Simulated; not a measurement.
The calculation's input:

```
crystal:
  lattice:
    - [0.0, 3.0475, 3.0475]
    - [3.0475, 0.0, 3.0475]
    - [3.0475, 3.0475, 0.0]
  atoms:
    - { symbol: "Y", position: [0.0, 0.0, 0.0] }
    - { symbol: Te, position: [0.5, 0.5, 0.5] }
kpoints:
  mp_grid: { grid: [17, 17, 17] }
scf:
  occupations: { method: fermi_dirac, width: 0.05 }
hamiltonian:
  xc: pbe
  pseudopotentials: { kind: paw }
output:
  forces: true
  stress: true
  eigenvalues: true
  efg: { contact_densities: true }
  write_density: true
  write_potential: true
  elf: true
  volumetric_format: npy
```

Launched as:

```sh
dft run input.yaml --threads 1 --pin off --max-ram 2048MiB --backend cpu --events-out ev --progress --plain --runs-dir out
```

Below, planes, directions and counts refer to the conventional cell (a = 6.09 Å, b = 6.09 Å, c = 6.09 Å, α = 90.00°, β = 90.00°, γ = 90.00°).

Space group Fm-3m; computed pressure about 2 GPa in this cell; computed without spin polarisation.

All numbers below come from an electronic-structure code, DFT, PBE, PAW with the program's default frozen-core files, scalar-relativistic.

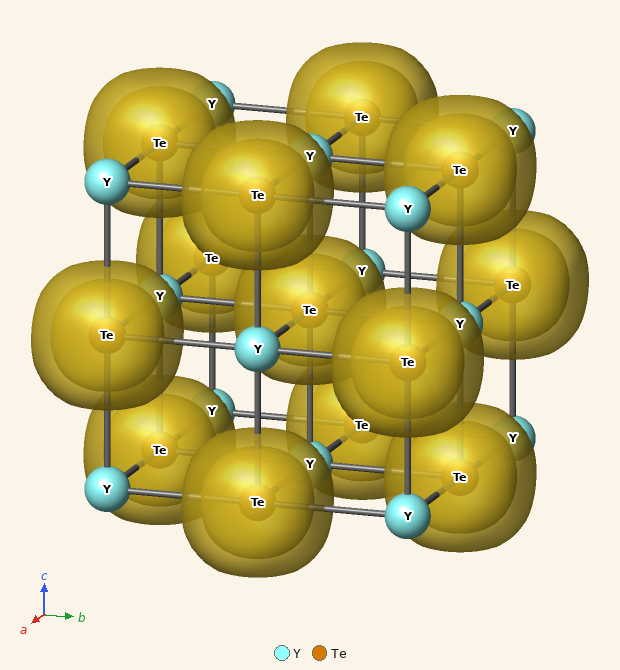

YTe. Isosurface of the electron localisation function at 0.6 (yellow), seen slightly off an axis. Core shells and regions of very low density are left out. Sticks mark near contacts.

In a PAW calculation such maps are meaningful between the atoms, not at the nuclei.

**What do the ELF domains correspond to?**

At this value the surface marks out four regions wrapped around Te (the valence shell of each), counted in one cell of 8 atoms. Regions shared between cells count once. Profiles from the grid: Y–Te (3.05 Å): the ELF peaks at about 0.65 in the valence shell of Te, 1.3 Å from its nucleus, and is about 0.35 at the midpoint.

**Does the calculation make it a metal, or give it a gap?**

It has no gap at the Fermi level in this calculation.

Run time: the run behind this (2 atoms in its input) took 18 s of wall time on one thread of Arm Neoverse V1, with a peak memory of 0.49 GiB. The host was shared, so the time is rough. The program was a development build.
